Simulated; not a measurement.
Ti₂AlC

Input

```
crystal:
  lattice:
    - [-3.0547420313, 0.0, 0.0]
    - [-1.5273710157, -2.6454842012, 0.0]
    - [0.0, 0.0, 14.2182336234]
  atoms:
    - { symbol: Ti, position: [0.3333333333, 0.3333333333, 0.8844692259] }
    - { symbol: Ti, position: [0.6666666667, 0.6666666667, 0.402052282] }
    - { symbol: Ti, position: [0.6666666667, 0.6666666667, 0.723426448] }
    - { symbol: Ti, position: [0.3333333333, 0.3333333333, 0.2410095042] }
    - { symbol: Al, position: [0.3333333333, 0.3333333333, 0.562739365] }
    - { symbol: Al, position: [0.6666666667, 0.6666666667, 0.0803224212] }
    - { symbol: C, position: [0.0, 1.0, 0.8039478369] }
    - { symbol: C, position: [0.0, 1.0, 0.3215308931] }
basis:
  ecutwfc: 500
kpoints:
  mp_grid: { grid: [14, 14, 3] }
hamiltonian:
  xc: r2scan
scf:
  occupations: { method: gaussian, width: 0.15 }
output:
  forces: true
  stress: true
  eigenvalues: true
  write_density: true
  write_potential: true
  elf: true
  volumetric_format: npy
```

Launched as:

```sh
dft run input.yaml --threads 2 --pin off --max-ram 5120MiB --backend cpu --events-out ev --progress --plain --runs-dir out
```

Below, planes, directions and counts refer to the conventional cell (a = 3.05 Å, b = 3.05 Å, c = 14.22 Å, α = 90.00°, β = 90.00°, γ = 120.00°).

Space group P3m1; a cell that goes back to a database of computed crystals (as listed there, or changed since), not necessarily the ambient phase; not relaxed (largest force 1.1 eV/Å); computed pressure about −2 GPa in this cell; computed without spin polarisation.

Theory: DFT r2SCAN, scalar-relativistic, plane waves, PAW.

The density is the valence pseudo-density of a PAW calculation; it isn't the true density close to the nuclei.

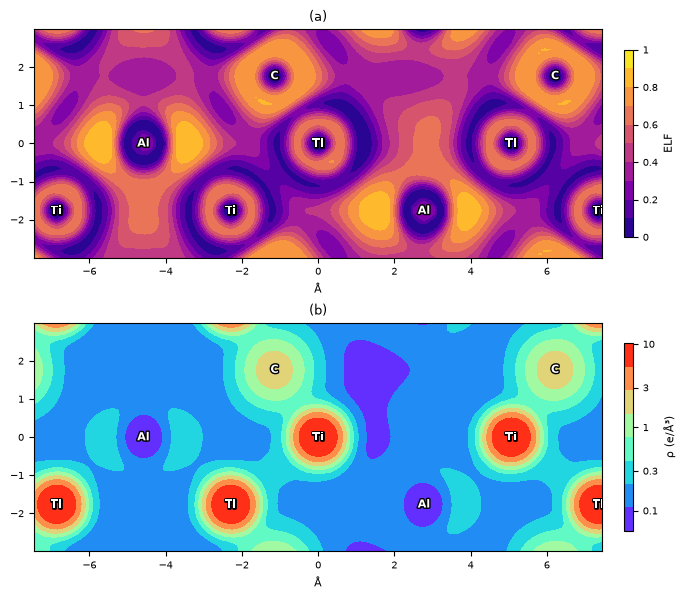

Figure 1. (a) ELF; (b) valence charge density (pseudo) on the (110) plane of the conventional cell.

What do the fields say about this system?

- The plane passes through Ti, Al and C nuclei.
- Ti–C (2.10 Å): the density is about 0.57 e/Å³ at the midpoint; the ELF peaks at about 0.80 in the valence shell of C, 0.7 Å from its nucleus, and is about 0.25 at the midpoint.
- Ti–Al (2.89 Å): ρ at the midpoint is about 0.2 e/Å³; the ELF is about 0.50 at the midpoint.
- Ti–Ti (2.89 Å): ρ at the midpoint is about 0.23 e/Å³; the ELF is about 0.20 at the midpoint (no localised pair shows between them).
- Ti–Al (3.30 Å): the density is about 0.13 e/Å³ at the midpoint; the ELF is about 0.55 at the midpoint.
- Between the atoms the lowest density in this plane is 0.08 e/Å³.
- The features right at Ti lie inside the PAW spheres, where the map follows smoothed inner orbitals and isn't to be read closely.

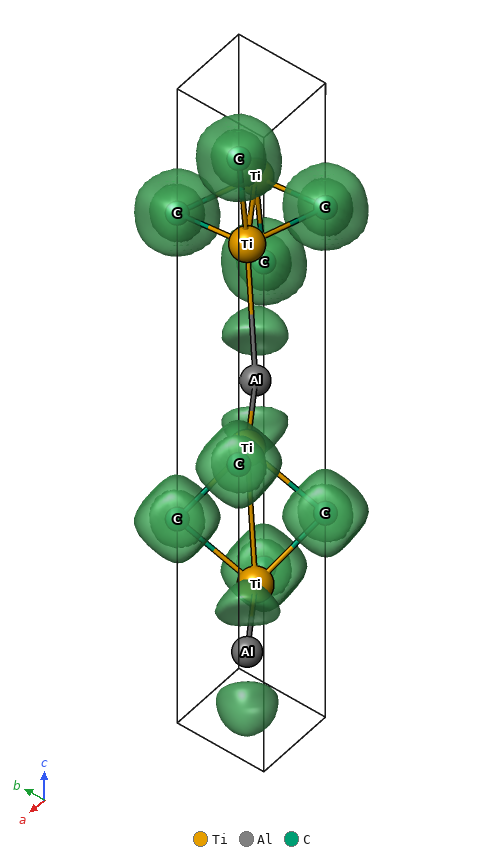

Figure 2. Isosurface of the ELF at 0.75 (green), seen at an oblique angle. Only the valence region is drawn (cores and ρ < 0.01 e/Å³ removed). Sticks mark near contacts.

Identify the bonds, lone pairs and shells in this picture.

The ELF exceeds this value in two regions wrapped around C (the valence shell of each) and four pockets between the atoms, centred on no nucleus (multi-centre or interstitial), counted in one cell of 8 atoms. Any copies at cell faces, edges or corners count once.

Does the calculation give a band gap?

It is gapless in this calculation (a metal or semimetal).

Run time: the r2SCAN single point behind this (8 atoms in its input) took 33 s on 2 threads of Intel Xeon Platinum 8259CL (Skylake/Cascade Lake), with a peak memory of 0.78 GiB. The host was shared, and the program was a development build.
